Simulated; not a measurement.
## Geometry relaxation of Bi2Ru2O7 (part 3 of 3)

Continued. System: Bi2Ru2O7 (Fd-3m, 22 atoms in the cell). Method: DFT PBEsol, scalar-relativistic, plane waves, PAW, no spin polarisation; cutoff 420 eV, 6×6×6 k-mesh, Gaussian smearing of 0.01 eV. The structure derives from a Materials Project entry.

Geometry of the input (Å; fractional positions):
```
0.0000  5.1405  5.1405
5.1405  0.0000  5.1405
5.1405  5.1405  0.0000
Bi 0.6250  0.6250  0.1250
Bi 0.6250  0.1250  0.6250
Bi 0.1250  0.6250  0.6250
Bi 0.6250  0.6250  0.6250
Ru 0.1250  0.1250  0.6250
Ru 0.1250  0.6250  0.1250
Ru 0.6250  0.1250  0.1250
Ru 0.1250  0.1250  0.1250
O  0.7500  0.7500  0.7500
O  0.5000  0.5000  0.5000
O  0.0462  0.4538  0.0462
O  0.7962  0.2038  0.7962
O  0.0462  0.0462  0.4538
O  0.4538  0.0462  0.0462
O  0.0462  0.4538  0.4538
O  0.4538  0.4538  0.0462
O  0.4538  0.0462  0.4538
O  0.2038  0.7962  0.7962
O  0.7962  0.2038  0.2038
O  0.2038  0.7962  0.2038
O  0.7962  0.7962  0.2038
O  0.2038  0.2038  0.7962
```

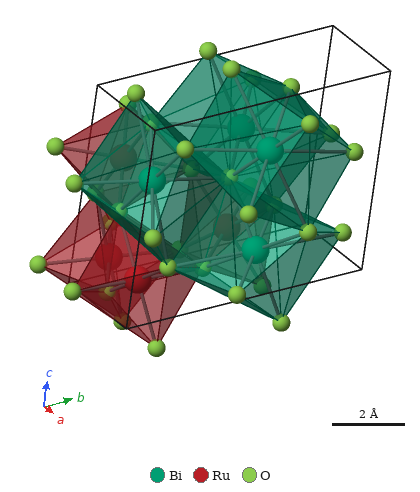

Figure 1. The geometry at step 4 of the log (polyhedral view of the cell of the calculation, seen slightly off an axis; polyhedra are completed across the faces of the cell).

### What the program printed, continued
```
  k-point 15: bands = ["-60.2872", "-60.2872", "-60.2860", "-60.2860", "-30.4392", "-30.4392", "-30.4322", "-30.4322", "-30.4249", "-30.4249", "-30.4180", "-30.4180", "-30.1321", "-30.1321", "-30.1088", "-30.1088", "-10.6631", "-10.6631", "-10.2860", "-10.2860", "-10.2669", "-10.2669", "-10.2384", "-10.2384", "-10.2118", "-10.2118", "-10.1982", "-10.1982", "-10.1912", "-10.1912", "-10.1800", "-10.1800", "-10.1738", "-10.1738", "-10.1590", "-10.1590", "-6.6988", "-6.6988", "-6.2727", "-6.2727", "-5.8509", "-5.8509", "-5.5032", "-5.5032", "-5.3642", "-5.3642", "-5.2799", "-5.2799", "-5.1022", "-5.1022", "1.6542", "1.6542", "2.4810", "2.4810", "5.6173", "5.6173", "5.7210", "5.7210", "6.1178", "6.1178", "6.2907", "6.2907", "6.6724", "6.6724", "6.8577", "6.8577", "6.9360", "6.9360", "7.3841", "7.3841", "7.6205", "7.6205", "7.8192", "7.8192", "8.2881", "8.2881", "8.5209", "8.5209", "8.7064", "8.7064", "9.1192", "9.1192", "9.5946", "9.5946", "9.8281", "9.8281", "9.8980", "9.8980", "10.0127", "10.0127", "10.3299", "10.3299", "10.5559", "10.5559", "10.9580", "10.9580", "12.3034", "12.3034", "12.4770", "12.4770", "12.6594", "12.6594", "12.8668", "12.8668", "13.2432", "13.2432", "13.4909", "13.4909", "15.0490", "15.0490", "15.6646", "15.6646", "16.0126", "16.0126", "16.2739", "16.2739", "16.9714", "16.9714", "17.2996", "17.2996", "17.3990", "17.3990", "17.6695", "17.6695", "17.9759", "17.9759"]
--- Relaxed structure (5 steps of the walk, 5 accepted, 2 SCFs on fresh bases) ---
  F+E_penalty+E_count = -80076.12254221 eV   max|allowed force component| = 3.107e-5 eV/Å   (the final SCF, on the basis selected at the relaxed cell)
  cell:  # Å, volume = 269.0658 Å³
    - [-6.942444394820242e-34, 5.12400460526856, 5.12400460526856]
    - [5.12400460526856, -6.178138589885903e-34, 5.12400460526856]
    - [5.12400460526856, 5.12400460526856, 2.1655331139806256e-34]
  atoms:
    - { symbol: Bi, position: [0.625, 0.625, 0.125] }
    - { symbol: Bi, position: [0.625, 0.125, 0.625] }
    - { symbol: Bi, position: [0.125, 0.625, 0.625] }
    - { symbol: Bi, position: [0.625, 0.625, 0.625] }
    - { symbol: Ru, position: [0.125, 0.125, 0.625] }
    - { symbol: Ru, position: [0.125, 0.625, 0.125] }
    - { symbol: Ru, position: [0.625, 0.125, 0.125] }
    - { symbol: Ru, position: [0.125, 0.125, 0.125] }
    - { symbol: O, position: [0.7500000000000001, 0.7500000000000001, 0.7500000000000001] }
    - { symbol: O, position: [0.5, 0.5, 0.5] }
    - { symbol: O, position: [0.04707981854084059, 0.4529201814591595, 0.04707981854084059] }
    - { symbol: O, position: [0.7970798185408404, 0.20292018145915935, 0.7970798185408404] }
    - { symbol: O, position: [0.0470798185408406, 0.0470798185408406, 0.4529201814591595] }
    - { symbol: O, position: [0.4529201814591595, 0.04707981854084059, 0.04707981854084059] }
    - { symbol: O, position: [0.04707981854084059, 0.4529201814591595, 0.4529201814591595] }
    - { symbol: O, position: [0.4529201814591595, 0.4529201814591595, 0.04707981854084059] }
    - { symbol: O, position: [0.4529201814591595, 0.04707981854084059, 0.4529201814591595] }
    - { symbol: O, position: [0.20292018145915935, 0.7970798185408404, 0.7970798185408404] }
    - { symbol: O, position: [0.7970798185408403, 0.20292018145915947, 0.20292018145915947] }
    - { symbol: O, position: [0.20292018145915947, 0.7970798185408403, 0.20292018145915947] }
    - { symbol: O, position: [0.7970798185408404, 0.7970798185408404, 0.20292018145915935] }
    - { symbol: O, position: [0.20292018145915947, 0.20292018145915947, 0.7970798185408403] }
```

### Trajectory as extended XYZ (Å, eV, eV/Å), 7 frames, from step=1 to step=7
```
22
Lattice="0.0000 5.1405 5.1405 5.1405 0.0000 5.1405 5.1405 5.1405 0.0000" Properties=species:S:1:pos:R:3:forces:R:3 step=1 energy=-80076.09589 pressure_GPa=-2.27
Bi    3.8554    3.8554    6.4257    0.0000   0.0000   0.0000
Bi    3.8554    6.4257    3.8554    0.0000   0.0000   0.0000
Bi    6.4257    3.8554    3.8554    0.0000   0.0000   0.0000
Bi    6.4257    6.4257    6.4257    0.0000   0.0000   0.0000
Ru    3.8554    3.8554    1.2851    0.0000   0.0000   0.0000
Ru    3.8554    1.2851    3.8554    0.0000   0.0000   0.0000
Ru    1.2851    3.8554    3.8554    0.0000   0.0000   0.0000
Ru    1.2851    1.2851    1.2851    0.0000   0.0000   0.0000
O     7.7108    7.7108    7.7108    0.0000   0.0000   0.0000
O     5.1405    5.1405    5.1405    0.0000   0.0000   0.0000
O     2.5703    0.4753    2.5703    0.0000   0.1390   0.0000
O     5.1405    8.1861    5.1405    0.0000   0.1390   0.0000
O     2.5703    2.5703    0.4753    0.0000   0.0000   0.1390
O     0.4753    2.5703    2.5703    0.1390   0.0000   0.0000
O     4.6652    2.5703    2.5703   -0.1390   0.0000   0.0000
O     2.5703    2.5703    4.6652    0.0000   0.0000  -0.1390
O     2.5703    4.6652    2.5703    0.0000  -0.1390   0.0000
O     8.1861    5.1405    5.1405    0.1390   0.0000   0.0000
O     2.0950    5.1405    5.1405   -0.1390   0.0000   0.0000
O     5.1405    2.0950    5.1405    0.0000  -0.1390   0.0000
O     5.1405    5.1405    8.1861    0.0000   0.0000   0.1390
O     5.1405    5.1405    2.0950    0.0000   0.0000  -0.1390
22
Lattice="0.0000 5.1209 5.1209 5.1209 0.0000 5.1209 5.1209 5.1209 0.0000" Properties=species:S:1:pos:R:3:forces:R:3 step=2 energy=-80076.13211 pressure_GPa=0.24
Bi    3.8407    3.8407    6.4012    0.0000   0.0000   0.0000
Bi    3.8407    6.4012    3.8407    0.0000   0.0000   0.0000
Bi    6.4012    3.8407    3.8407    0.0000   0.0000   0.0000
Bi    6.4012    6.4012    6.4012    0.0000   0.0000   0.0000
Ru    3.8407    3.8407    1.2802    0.0000   0.0000   0.0000
Ru    3.8407    1.2802    3.8407    0.0000   0.0000   0.0000
Ru    1.2802    3.8407    3.8407    0.0000   0.0000   0.0000
Ru    1.2802    1.2802    1.2802    0.0000   0.0000   0.0000
O     7.6814    7.6814    7.6814    0.0000   0.0000   0.0000
O     5.1209    5.1209    5.1209    0.0000   0.0000   0.0000
O     2.5605    0.4759    2.5605    0.0000   0.0592   0.0000
O     5.1209    8.1573    5.1209    0.0000   0.0592   0.0000
O     2.5605    2.5605    0.4759    0.0000   0.0000   0.0592
O     0.4759    2.5605    2.5605    0.0592   0.0000   0.0000
O     4.6450    2.5605    2.5605   -0.0592   0.0000   0.0000
O     2.5605    2.5605    4.6450    0.0000   0.0000  -0.0592
O     2.5605    4.6450    2.5605    0.0000  -0.0592   0.0000
O     8.1573    5.1209    5.1209    0.0592   0.0000   0.0000
O     2.0845    5.1209    5.1209   -0.0592   0.0000   0.0000
O     5.1209    2.0845    5.1209    0.0000  -0.0592   0.0000
O     5.1209    5.1209    8.1573    0.0000   0.0000   0.0592
O     5.1209    5.1209    2.0845    0.0000   0.0000  -0.0592
22
Lattice="0.0000 5.1240 5.1240 5.1240 0.0000 5.1240 5.1240 5.1240 0.0000" Properties=species:S:1:pos:R:3:forces:R:3 step=3 energy=-80076.13258 pressure_GPa=0.02
Bi    3.8430    3.8430    6.4049    0.0000   0.0000   0.0000
Bi    3.8430    6.4049    3.8430    0.0000   0.0000   0.0000
Bi    6.4049    3.8430    3.8430    0.0000   0.0000   0.0000
Bi    6.4049    6.4049    6.4049    0.0000   0.0000   0.0000
Ru    3.8430    3.8430    1.2810    0.0000   0.0000   0.0000
Ru    3.8430    1.2810    3.8430    0.0000   0.0000   0.0000
Ru    1.2810    3.8430    3.8430    0.0000   0.0000   0.0000
Ru    1.2810    1.2810    1.2810    0.0000   0.0000   0.0000
O     7.6859    7.6859    7.6859    0.0000   0.0000   0.0000
O     5.1240    5.1240    5.1240    0.0000   0.0000   0.0000
O     2.5620    0.4810    2.5620    0.0000   0.0155   0.0000
O     5.1240    8.1670    5.1240    0.0000   0.0155   0.0000
O     2.5620    2.5620    0.4810    0.0000   0.0000   0.0155
O     0.4810    2.5620    2.5620    0.0155   0.0000   0.0000
O     4.6429    2.5620    2.5620   -0.0155   0.0000   0.0000
O     2.5620    2.5620    4.6429    0.0000   0.0000  -0.0155
O     2.5620    4.6429    2.5620    0.0000  -0.0155   0.0000
O     8.1670    5.1240    5.1240    0.0155   0.0000   0.0000
O     2.0809    5.1240    5.1240   -0.0155   0.0000   0.0000
O     5.1240    2.0809    5.1240    0.0000  -0.0155   0.0000
O     5.1240    5.1240    8.1670    0.0000   0.0000   0.0155
O     5.1240    5.1240    2.0809    0.0000   0.0000  -0.0155
22
Lattice="0.0000 5.1246 5.1246 5.1246 0.0000 5.1246 5.1246 5.1246 0.0000" Properties=species:S:1:pos:R:3:forces:R:3 step=4 energy=-80076.13232 pressure_GPa=0.00
Bi    3.8434    3.8434    6.4057    0.0000   0.0000   0.0000
Bi    3.8434    6.4057    3.8434    0.0000   0.0000   0.0000
Bi    6.4057    3.8434    3.8434    0.0000   0.0000   0.0000
Bi    6.4057    6.4057    6.4057    0.0000   0.0000   0.0000
Ru    3.8434    3.8434    1.2811    0.0000   0.0000   0.0000
Ru    3.8434    1.2811    3.8434    0.0000   0.0000   0.0000
Ru    1.2811    3.8434    3.8434    0.0000   0.0000   0.0000
Ru    1.2811    1.2811    1.2811    0.0000   0.0000   0.0000
O     7.6868    7.6868    7.6868    0.0000   0.0000   0.0000
O     5.1246    5.1246    5.1246    0.0000   0.0000   0.0000
O     2.5623    0.4827    2.5623    0.0000   0.0000   0.0000
O     5.1246    8.1695    5.1246    0.0000   0.0000   0.0000
O     2.5623    2.5623    0.4827    0.0000   0.0000   0.0000
O     0.4827    2.5623    2.5623    0.0000   0.0000   0.0000
O     4.6419    2.5623    2.5623    0.0000   0.0000   0.0000
O     2.5623    2.5623    4.6419    0.0000   0.0000   0.0000
O     2.5623    4.6419    2.5623    0.0000   0.0000   0.0000
O     8.1695    5.1246    5.1246    0.0000   0.0000   0.0000
O     2.0796    5.1246    5.1246    0.0000   0.0000   0.0000
O     5.1246    2.0796    5.1246    0.0000   0.0000   0.0000
O     5.1246    5.1246    8.1695    0.0000   0.0000   0.0000
O     5.1246    5.1246    2.0796    0.0000   0.0000   0.0000
22
Lattice="0.0000 5.1246 5.1246 5.1246 0.0000 5.1246 5.1246 5.1246 0.0000" Properties=species:S:1:pos:R:3:forces:R:3 step=5 energy=-80076.12214 pressure_GPa=-0.06
Bi    3.8434    3.8434    6.4057    0.0000   0.0000   0.0000
Bi    3.8434    6.4057    3.8434    0.0000   0.0000   0.0000
Bi    6.4057    3.8434    3.8434    0.0000   0.0000   0.0000
Bi    6.4057    6.4057    6.4057    0.0000   0.0000   0.0000
Ru    3.8434    3.8434    1.2811    0.0000   0.0000   0.0000
Ru    3.8434    1.2811    3.8434    0.0000   0.0000   0.0000
Ru    1.2811    3.8434    3.8434    0.0000   0.0000   0.0000
Ru    1.2811    1.2811    1.2811    0.0000   0.0000   0.0000
O     7.6868    7.6868    7.6868    0.0000   0.0000   0.0000
O     5.1246    5.1246    5.1246    0.0000   0.0000   0.0000
O     2.5623    0.4827    2.5623    0.0000   0.0000   0.0000
O     5.1246    8.1695    5.1246    0.0000   0.0000   0.0000
O     2.5623    2.5623    0.4827    0.0000   0.0000   0.0000
O     0.4827    2.5623    2.5623    0.0000   0.0000   0.0000
O     4.6419    2.5623    2.5623    0.0000   0.0000   0.0000
O     2.5623    2.5623    4.6419    0.0000   0.0000   0.0000
O     2.5623    4.6419    2.5623    0.0000   0.0000   0.0000
O     8.1695    5.1246    5.1246    0.0000   0.0000   0.0000
O     2.0796    5.1246    5.1246    0.0000   0.0000   0.0000
O     5.1246    2.0796    5.1246    0.0000   0.0000   0.0000
O     5.1246    5.1246    8.1695    0.0000   0.0000   0.0000
O     5.1246    5.1246    2.0796    0.0000   0.0000   0.0000
22
Lattice="0.0000 5.1240 5.1240 5.1240 0.0000 5.1240 5.1240 5.1240 0.0000" Properties=species:S:1:pos:R:3:forces:R:3 step=6 energy=-80076.12254 pressure_GPa=-0.00
Bi    3.8430    3.8430    6.4050    0.0000   0.0000   0.0000
Bi    3.8430    6.4050    3.8430    0.0000   0.0000   0.0000
Bi    6.4050    3.8430    3.8430    0.0000   0.0000   0.0000
Bi    6.4050    6.4050    6.4050    0.0000   0.0000   0.0000
Ru    3.8430    3.8430    1.2810    0.0000   0.0000   0.0000
Ru    3.8430    1.2810    3.8430    0.0000   0.0000   0.0000
Ru    1.2810    3.8430    3.8430    0.0000   0.0000   0.0000
Ru    1.2810    1.2810    1.2810    0.0000   0.0000   0.0000
O     7.6860    7.6860    7.6860    0.0000   0.0000   0.0000
O     5.1240    5.1240    5.1240    0.0000   0.0000   0.0000
O     2.5620    0.4825    2.5620    0.0000   0.0000   0.0000
O     5.1240    8.1685    5.1240    0.0000   0.0000   0.0000
O     2.5620    2.5620    0.4825    0.0000   0.0000   0.0000
O     0.4825    2.5620    2.5620    0.0000   0.0000   0.0000
O     4.6415    2.5620    2.5620    0.0000   0.0000   0.0000
O     2.5620    2.5620    4.6415    0.0000   0.0000   0.0000
O     2.5620    4.6415    2.5620    0.0000   0.0000   0.0000
O     8.1685    5.1240    5.1240    0.0000   0.0000   0.0000
O     2.0795    5.1240    5.1240    0.0000   0.0000   0.0000
O     5.1240    2.0795    5.1240    0.0000   0.0000   0.0000
O     5.1240    5.1240    8.1685    0.0000   0.0000   0.0000
O     5.1240    5.1240    2.0795    0.0000   0.0000   0.0000
22
Lattice="0.0000 5.1240 5.1240 5.1240 0.0000 5.1240 5.1240 5.1240 0.0000" Properties=species:S:1:pos:R:3:forces:R:3 step=7 energy=-80076.12254 pressure_GPa=-0.00
Bi    3.8430    3.8430    6.4050    0.0000   0.0000   0.0000
Bi    3.8430    6.4050    3.8430    0.0000   0.0000   0.0000
Bi    6.4050    3.8430    3.8430    0.0000   0.0000   0.0000
Bi    6.4050    6.4050    6.4050    0.0000   0.0000   0.0000
Ru    3.8430    3.8430    1.2810    0.0000   0.0000   0.0000
Ru    3.8430    1.2810    3.8430    0.0000   0.0000   0.0000
Ru    1.2810    3.8430    3.8430    0.0000   0.0000   0.0000
Ru    1.2810    1.2810    1.2810    0.0000   0.0000   0.0000
O     7.6860    7.6860    7.6860    0.0000   0.0000   0.0000
O     5.1240    5.1240    5.1240    0.0000   0.0000   0.0000
O     2.5620    0.4825    2.5620    0.0000   0.0000   0.0000
O     5.1240    8.1685    5.1240    0.0000   0.0000   0.0000
O     2.5620    2.5620    0.4825    0.0000   0.0000   0.0000
O     0.4825    2.5620    2.5620    0.0000   0.0000   0.0000
O     4.6415    2.5620    2.5620    0.0000   0.0000   0.0000
O     2.5620    2.5620    4.6415    0.0000   0.0000   0.0000
O     2.5620    4.6415    2.5620    0.0000   0.0000   0.0000
O     8.1685    5.1240    5.1240    0.0000   0.0000   0.0000
O     2.0795    5.1240    5.1240    0.0000   0.0000   0.0000
O     5.1240    2.0795    5.1240    0.0000   0.0000   0.0000
O     5.1240    5.1240    8.1685    0.0000   0.0000   0.0000
O     5.1240    5.1240    2.0795    0.0000   0.0000   0.0000
```

### Summary

- outcome: converged
- space group (tolerance 0.01 Å): Fd-3m (227)
- electrons treated: 208
- free energy: −80076.1225 eV
- Fermi energy: 12.929 eV
- gap on the k-point mesh: none (metallic)
- pressure: 0.00 GPa
- final volume: 269.07 Å³
- largest force (length of the vector) at the end: under 0.001 eV/Å
- final cell: a = 7.246 Å, b = 7.246 Å, c = 7.246 Å, α = 60.00°, β = 60.00°, γ = 60.00°
- hardware: 4 threads of Arm Neoverse V1, 24 GiB of memory available, shared host
- wall time: 93 s (CPU time 6 min)
- peak memory: 1.3 GiB

### Notes

Spin–orbit coupling is left out, which matters for Bi.
